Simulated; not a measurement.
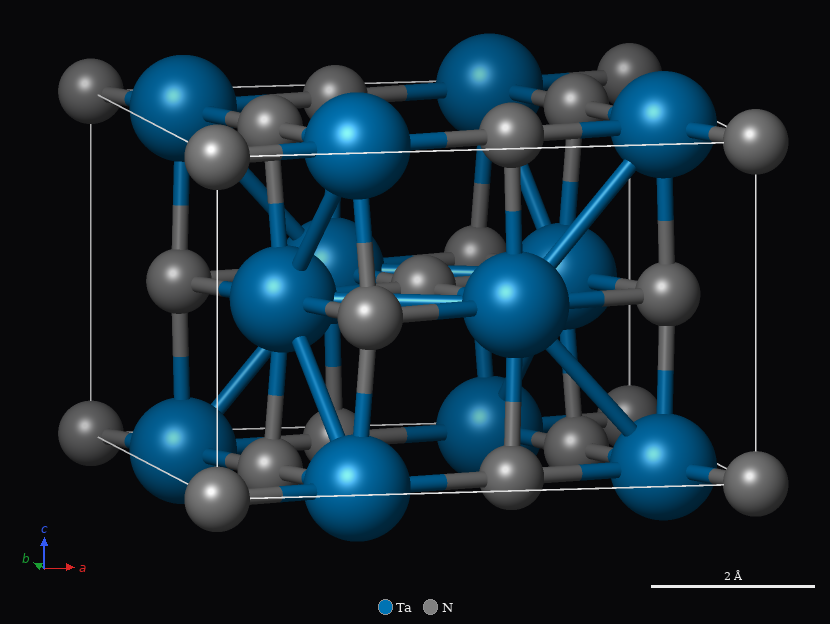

We look at a ball-and-stick model of the crystal slightly off an axis. One conventional unit cell is framed, with atoms on its boundary repeated. Cell: a = 6.83 Å, b = 6.83 Å, c = 4.25 Å, α = 90.00°, β = 90.00°, γ = 90.00°.

Provenance: a structure listed in the Materials Project. Earlier steps of the study, as a rule a relaxation of our own, may have changed the cell and positions, so they can lie some per cent off the listed ones. It went into a calculation with the program.

### What is this?

Formula: Ta4N5. Space group: I4/m (No. 87). Lattice: body-centred tetragonal. The cell comprises 2 formula units: 8 Ta, 10 N. The numbers of neighbours within bonding distance are Ta 10 and N 4 to 5 (mean 4.8). Some metal-metal contacts may not be counted.

Run with DFT PBEsol, scalar-relativistic, plane waves, PAW and these settings: a cutoff energy of 420 eV, k-points about 0.17 Å⁻¹ apart, Gaussian smearing of 0.1 eV, no spin polarisation.

### Metal or not?

No gap: in this calculation bands cross the Fermi level.

### How are the electrons shared out in a Bader analysis?

Ta +2.07 e; N -1.68 to -1.58 e.

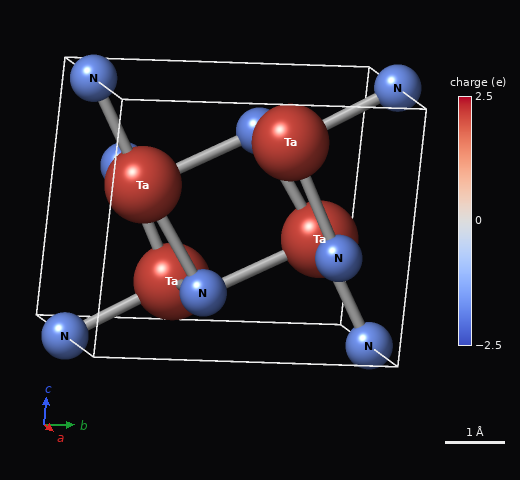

The atoms coloured by those charges. The run's cell of 9 atoms is drawn in a reduced setting, so axes and origin can differ from the first picture.

### Does this geometry sit at a stationary point of the energy?

Yes. All forces vanish to within 0.01 eV/Å. The pressure is 0.0 GPa, close to zero.

Cost: the PBEsol single point behind this (9 atoms in its input) took 2.5 min (wall time) on 2 threads of Arm Neoverse V2, with a peak memory of 1.5 GiB. Launch command: `dft run input.yaml --threads 2 --pin off --max-ram 5120MiB --backend cpu --events-out ev --progress --plain --runs-dir out`. The host was shared, so the time is rough. The program was a development build.
